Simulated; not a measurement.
## A series of single points on TiSi

System: TiSi (Cmmm, 2 atoms in the cell).
Method: DFT PBEsol, scalar-relativistic, plane waves, PAW, no spin polarisation.

The 5 runs differ only in the geometry, by a strain of the cell at fixed fractional positions. Against run 3, the strain is εxx = η and εyy = η. The structure derives from a Materials Project entry.

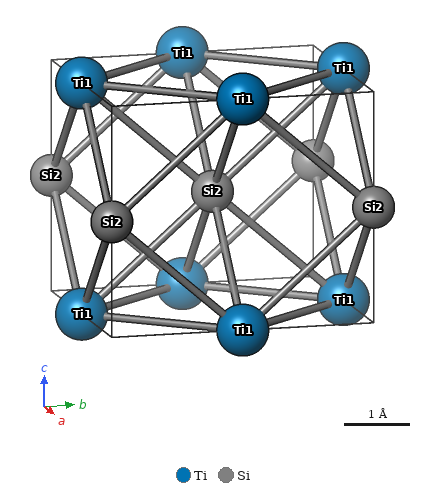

Figure 1. The structure of run 3 (ball-and-stick view of the cell 2 times as large as that of the calculation, set on its symmetry axes, seen slightly off an axis; atoms are numbered from 1 in the order of the input). An atom can appear more than once, as a periodic image.

**Input of run 3**
```yaml
crystal:
  lattice:
    - [1.816178, -2.117624, 0.0]
    - [1.816178, 2.117624, 0.0]
    - [0.0, 0.0, 3.68981598]
  atoms:
    - { symbol: Ti, position: [0.5, 0.5, 0.0] }
    - { symbol: Si, position: [0.0, 0.0, 0.5] }
basis:
  ecutwfc: 420
kpoints:
  mp_grid: { grid: [18, 18, 12] }
hamiltonian:
  xc: pbesol
scf:
  occupations: { method: gaussian, width: 0.15 }
output:
  forces: true
  stress: true
  eigenvalues: true
```

Command:
```bash
dft run input.yaml --threads 1 --pin off --max-ram 2560MiB --backend cpu --events-out ev --progress --plain --runs-dir out
```

Lattice vectors (Å) and fractional positions of run 3:
```
   1.816178   -2.117624    0.000000
   1.816178    2.117624    0.000000
   0.000000    0.000000    3.689816
Ti  0.500000  0.500000  0.000000
Si  0.000000  0.000000  0.500000
```

Run 4 differs from it as follows:
```diff
-    - [1.816178, -2.117624, 0.0]
-    - [1.816178, 2.117624, 0.0]
+    - [1.84342067, -2.14938836, 0.0]
+    - [1.84342067, 2.14938836, 0.0]
```

**Results, with one run withheld**

| run | strain parameter η (%) | free energy per atom, from the lowest run given (meV) | pressure (GPa) |
| --- | --- | --- | --- |
| 1 | −3.0000 | 18.44 | 9.96 |
| 2 | −1.5000 | 2.81 | 4.89 |
| 3 | 0.0000 | 0.00 | 0.52 |
| 4 | 1.5000 | ? | ? |
| 5 | 3.0000 | 26.96 | −6.61 |

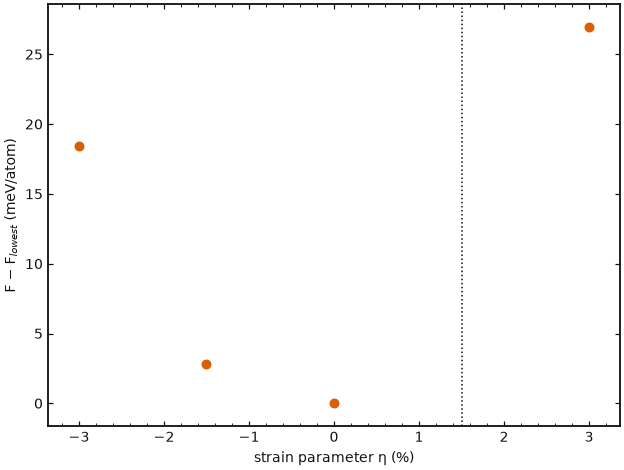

Figure 2. Free energy per atom of the runs given; the dotted line marks run 4.

Estimate the energy of run 4 from the others.

A quadratic polynomial in the coordinate, fitted to the 4 runs given, misses them by at most 0.43 meV per atom. With x = η + 0.3750, it reads F = −0.50773 − 0.4583 x + 2.5519 x² (meV per atom). At run 4 it gives 7.60 meV per atom, and the run itself gives 8.43. The fit has its minimum at η = −0.2852 %.

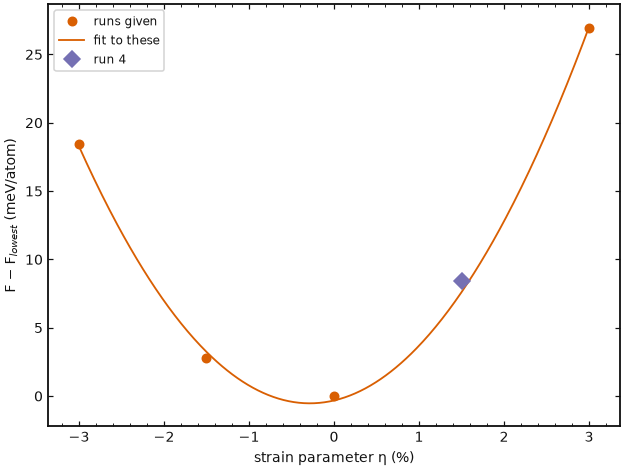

Figure 3. The fit and the withheld run.

**Output, shortened to warnings, some set-up lines, iterations and results (run 4)**
```
Basis set: ecut = 420 eV, 573 PW (Γ), exchange–correlation on 40×40×50 points (8 copies of the dense FFT grid, shifted against one another)
Symmetry: 8 space group operations
k-points: 637 of 3888
Initial density: superposition of atomic densities (neutral atoms: chi_scale 0, normalization atom), corrected by the library's trained network
[...]
SCF iter   1: F=—  HF=-3096.612590 eV  |F-HF|=—  |Δ(HF+E_count)|=         —  Δρ=6.38e-3  dr2=8.71e-3  ethr=1.77e-3  ⟨swp⟩=5.0  Hψ=40586  notcnv=0
SCF iter   2: F=—  HF=-3096.610454 eV  |F-HF|=—  |Δ(HF+E_count)|=   2.14e-3  Δρ=3.13e-3  dr2=2.12e-3  ethr=5.44e-5  ⟨swp⟩=1.1  Hψ=12922  notcnv=0
SCF iter   3: F=—  HF=-3096.609954 eV  |F-HF|=—  |Δ(HF+E_count)|=   5.00e-4  Δρ=2.25e-4  dr2=8.74e-6  ethr=1.33e-5  ⟨swp⟩=3.0  Hψ=13099  notcnv=0
SCF iter   4: F=—  HF=-3096.609892 eV  |F-HF|=—  |Δ(HF+E_count)|=   6.24e-5  Δρ=4.16e-5  dr2=5.81e-7  ethr=5.46e-8  ⟨swp⟩=2.4  Hψ=11246  notcnv=0
SCF iter   5: F=-3096.609892 eV  HF=-3096.609892 eV  |F-HF|=5.61e-9  |Δ(HF+E_count)|=   1.64e-7  Δρ=9.66e-6  dr2=2.64e-8  ethr=3.63e-9  ⟨swp⟩=2.0  Hψ=10145  notcnv=0
SCF iter   6: F=-3096.609892 eV  HF=-3096.609892 eV  |F-HF|=2.64e-10  |Δ(HF+E_count)|=   2.94e-9  Δρ=2.35e-6  dr2=1.12e-9  ethr=1.65e-10  ⟨swp⟩=1.9  Hψ=24097  notcnv=0
SCF 1 converged in 6 iterations: F = -3096.609892 eV  dr2 = 1.12e-9
SCF converged after 6 iterations
Free energy (F): -3096.609892 eV
Harris-Foulkes:  -3096.609892 eV  (|F-HF|=2.64e-10)
Internal energy: -3096.595954 eV  (E = F + TS)
E sigma→0 (E₀):  -3096.602923 eV
Entropy (-TS):   -0.013938 eV (-6.969 meV/atom)
Fermi energy:    13.229343 eV
--- Per-component energies (eV) ---
  E_band       = -129.010440
  E_kinetic    = 316.419463
  E_local      = -950.857070  (includes V_loc(G=0)·N_el)
  E_nonlocal   = 35.212376
  E_hartree    = 407.472937
  E_xc         = -153.550050
  E_vxc        = -171.202646  (∫ρ·V_xc dr)
  E_paw        = -1521.714408  (= ΣΔE_a)
  E_vpaw       = -173.527495  (= ΣTr[D̂ρ^β])
  E_aug_tail   = 0.000132  (compensation charges beyond the density's cutoff)
  E_ewald      = -1229.750279
  E_core_change = 0.170945  (= ΣΔE_core)
  E_smearing   = -0.013938  (= −TS)
  E_closure    = 0.000000  (closes the sum)
  Σ components = -3096.609892   (vs F -3096.609892, Δ=0.00e0)
--- Forces (eV/Å), atoms counted from 1 ---
  atom   1  Ti    -0.00000000    -0.00000000     0.00000000
  atom   2  Si    -0.00000000     0.00000000     0.00000000
  max |Σ_I F_I| component: 1.28e-29 eV/Å
--- Stress (GPa, compression-positive) ---
       -5.338076      -0.000000       0.000000
       -0.000000      -4.787332      -0.000000
        0.000000      -0.000000       0.270605
  P = ⅓ Tr σ = -3.2849 GPa (-32.849 kbar)
```

Timing: 5 timed runs behind this (PBEsol single point; inputs of 2 atoms) took 17 to 23 s of wall time each (median 20 s), on one thread of AMD EPYC 7R43 (Zen 3). The hosts were shared, and the program was a development build.
